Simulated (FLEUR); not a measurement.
## Ni: 7 runs along one coordinate

System: Ni (1 atom in the cell).
Method: Kohn-Sham DFT of a periodic cell, PBE, all-electron, spin-polarised (FLEUR MaX-R8.1 (later development tree)).

The 7 runs differ only in the geometry, by an even scaling of the cell at fixed fractional positions. The structure derives from a Materials Project entry.

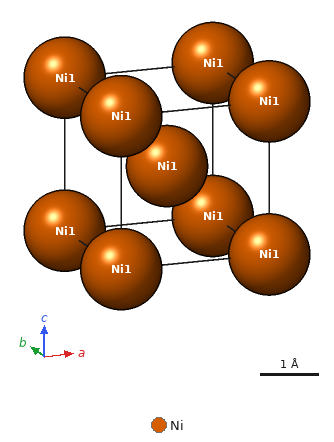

Figure 1. The structure of run 4 (spheres-only view of the cell 2 times as large as that of the calculation, set on its symmetry axes, seen slightly off an axis; atoms are numbered from 1 in the order of the input).

**Input of run 4**
```
<?xml version="1.0" encoding="UTF-8" standalone="no"?>
<fleurInput fleurInputVersion="0.39">
   <comment>
      Ni                                                                                                  
   </comment>
   <calculationSetup>
      <cutoffs Kmax="4.78" Gmax="14.8" GmaxXC="14.8" numbands="0"/>
      <scfLoop itmax="60" minDistance="0.00001" maxIterBroyd="15" imix="Anderson" alpha="0.05" precondParam="0.0" spinf="2.0" sdNocoIR="T"/>
      <coreElectrons ctail="T" frcor="F" kcrel="0" coretail_lmax="0"/>
      <xcFunctional name="pbe" relativisticCorrections="F"/>
      <magnetism jspins="2"/>
      <soc l_soc="F" theta="0.0" phi="0.0" spav="F"/>
      <expertModes spex="0" secvar="F"/>
      <geometryOptimization l_f="T" forcealpha="1.0" forcemix="BFGS" epsdisp="0.0005" epsforce="0.0002"/>
      <ldaU l_linMix="F" mixParam="0.05" spinf="1.0"/>
   </calculationSetup>
   <cell>
      <bzIntegration valenceElectrons="18.0" mode="hist" fermiSmearingEnergy="0.00183747">
         <kPointListSelection listName="default-1"/>
         <!-- k-points included here -->
         <xi:include xmlns:xi="http://www.w3.org/2001/XInclude" href="kpts.xml"> </xi:include>
      </bzIntegration>
      <!-- symmetry operations included here -->
      <xi:include xmlns:xi="http://www.w3.org/2001/XInclude" href="sym.xml"> </xi:include>
      <bulkLattice scale="1.0">
         <bravaisMatrix>
            <row-1>   -2.6148432726721675     2.6148432726721675     2.6148432726721675</row-1>
            <row-2>    2.6148432726721675    -2.6148432726721675     2.6148432726721675</row-2>
            <row-3>    2.6148432726721675     2.6148432726721675    -2.6148432726721675</row-3>
         </bravaisMatrix>
      </bulkLattice>
   </cell>
   <atomSpecies>
      <species name="Nickel (Ni1.000" element="Ni" atomicNumber="28">
         <mtSphere radius="2.05" gridPoints="695" logIncrement="0.018"/>
         <atomicCutoffs lmax="8" lnonsphr="6"/>
         <electronConfig flipSpins="F">
            <coreConfig>(1s1/2) (2s1/2) (2p1/2) (2p3/2)</coreConfig>
            <valenceConfig>(3s1/2) (3p1/2) (3p3/2) (4s1/2) (3d3/2) (3d5/2)</valenceConfig>
            <stateOccupation state="(3d3/2)" spinUp="1.6" spinDown="1.6"/>
            <stateOccupation state="(3d5/2)" spinUp="2.9" spinDown="1.9"/>
         </electronConfig>
         <energyParameters s="4" p="4" d="3" f="4"/>
         <lo type="SCLO" l="0" n="3" eDeriv="0"/>
         <lo type="SCLO" l="1" n="3" eDeriv="0"/>
         <lo type="SCLO" l="1" n="3" eDeriv="1"/>
         <lo type="SCLO" l="2" n="3" eDeriv="2"/>
         <lo type="SCLO" l="3" n="4" eDeriv="2"/>
      </species>
   </atomSpecies>
   <atomGroups>
      <atomGroup species="Nickel (Ni1.000">
         <relPos label="                   1">.0000000000 .0000000000 .0000000000</relPos>
         <force calculate="T" relaxXYZ="TTT"/>
      </atomGroup>
   </atomGroups>
   <output dos="F" band="F" slice="F">
      <checks vchk="F" cdinf="F"/>
      <bandDOS minEnergy="-.5*Htr" maxEnergy="0.5*Htr" sigma="0.015" storeEVData="T"/>
      <vacuumDOS vacdos="F" integ="F" star="F" nstars="0" locx1="0.0" locy1="0.0" locx2="0.0" locy2="0.0" nstm="0" tworkf="0.0"/>
      <unfoldingBand unfoldBand="F" supercellX="1" supercellY="1" supercellZ="1"/>
      <plotting iplot="0" polar="F">
         <plot TwoD="T" vec1="  1.0  0.0  0.0" vec2="  0.0  1.0  0.0" vec3="  0.0  0.0  1.0" zero="  0.0  0.0  0.0" file="plot"/>
      </plotting>
      <chargeDensitySlicing numkpt="0" minEigenval="0.0" maxEigenval="0.0" nnne="0" pallst="F"/>
      <specialOutput eonly="F"/>
      <moessbauerParams electricFieldGradient="T" isomerShift="T" coreHyperfine="T" valenceHyperfine="T"/>
      <magneticCircularDichroism mcd="F" energyLo="-10.0" energyUp="0.0"/>
   </output>
  <!-- We include the file relax.xml here to enable relaxations (see documentation) -->
  <xi:include xmlns:xi="http://www.w3.org/2001/XInclude" href="relax.xml"> <xi:fallback/> </xi:include>
</fleurInput>
```

Command:
```bash
inpgen -f crystal.txt -profile fastHighL; fleur_MPI
```

Lattice vectors (Å) and fractional positions of run 4:
```
  -1.383715    1.383715    1.383715
   1.383715   -1.383715    1.383715
   1.383715    1.383715   -1.383715
Ni  0.000000  0.000000  0.000000
```

Run 2 has the same physical settings and fractional positions; its lattice vectors (Å) are:
```
  -1.365014    1.365014    1.365014
   1.365014   -1.365014    1.365014
   1.365014    1.365014   -1.365014
```

**Results, with one run withheld**

```tsv
run	volume per atom (Å³)	free energy per atom, from the lowest run given (meV)
1	9.962	71.08
2	10.174	?
3	10.385	22.98
4	10.597	9.45
5	10.809	2.01
6	11.021	0.00
7	11.233	2.75
```

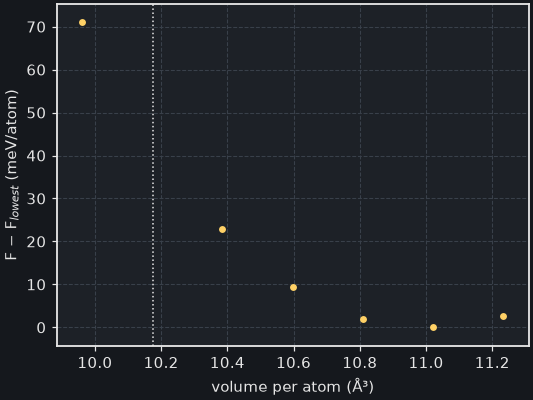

Figure 2. Free energy per atom of the runs given; the dotted line marks run 2.

Fit the runs given and predict run 2.

A cubic polynomial in V^(−2/3) (the Birch–Murnaghan form), fitted to the 6 runs given, misses them by at most 0.02 meV per atom. With x = V^(−2/3) − 0.20653 Å⁻², it reads F = 6.8817 + 3192.2 x + 3.7171e+05 x² + 8.5817e+05 x³ (meV per atom). At run 2 it gives 43.17 meV per atom, and the run itself gives 43.34. The fit has its minimum at 11.001 Å³ per atom, where V d²F/dV² gives 191 GPa: the bulk modulus at this level, since symmetry fixes the shape and the positions.

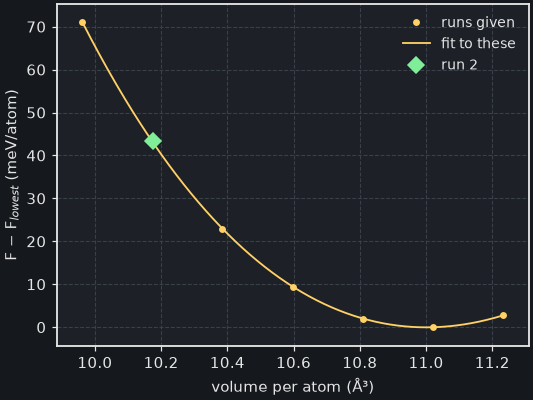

Figure 3. The fit and the withheld run.

**Output (run 2)**
```
Welcome to FLEUR        (www.flapw.de)
      MaX-Release 8.1          (www.max-centre.eu)

 ========== k-point set info ==========
 Selected k-point list: default-1
 k-point list type: mesh
 13 x 13 x 13
 Number of k points: 84

 ------------Calculation Setup---------------------------
 Number of MPI-tasks      :            1
 Number of PE/node        :            1
 Number of OMP-threads    :            1
 Most efficient MPI parallelization for:
           1           2           3           4           6           7          12          14          21          28          42          84
 Additional eigenvalue parallelization possible
 Number of basis functions:          175
 Approximate size of matrices (H+S) per k-point:         0.000 GB
 --------------------------------------------------------

 Iteration:     1   Distance:      11.75704016 me/bohr^3

 Iteration:     2   Distance:      11.18951963 me/bohr^3

 Iteration:     3   Distance:       6.22330618 me/bohr^3

 Iteration:     4   Distance:       2.83969801 me/bohr^3

 Iteration:     5   Distance:       2.41529022 me/bohr^3

 Iteration:     6   Distance:       1.83806117 me/bohr^3

 Iteration:     7   Distance:       0.70301656 me/bohr^3

 Iteration:     8   Distance:       0.92457718 me/bohr^3

 Iteration:     9   Distance:       0.24343009 me/bohr^3

 Iteration:    10   Distance:       0.24174075 me/bohr^3

 Iteration:    11   Distance:       0.09457793 me/bohr^3

 Iteration:    12   Distance:       0.08046514 me/bohr^3

 Iteration:    13   Distance:       0.02908442 me/bohr^3

 Iteration:    14   Distance:       0.01857627 me/bohr^3

 Iteration:    15   Distance:       0.00061477 me/bohr^3

 Iteration:    16   Distance:       0.00058818 me/bohr^3

 Iteration:    17   Distance:       0.00045532 me/bohr^3

 Iteration:    18   Distance:       0.00021185 me/bohr^3

 Iteration:    19   Distance:       0.00007551 me/bohr^3

 Iteration:    20   Distance:       0.00007460 me/bohr^3

 Iteration:    21   Distance:       0.00001611 me/bohr^3

 Iteration:    22   Distance:       0.00000350 me/bohr^3

 ********************************************************************
 Run finished successfully
 Stop message:
   all done
 ********************************************************************
```

Wall-clock times: PBE equation of state (6 runs), 24 to 26 s each; PBE single point, 48 s. They ran on one thread of Arm Neoverse V2. Each time covers all that its run computed. The hosts were shared with other jobs, which can slow a run.
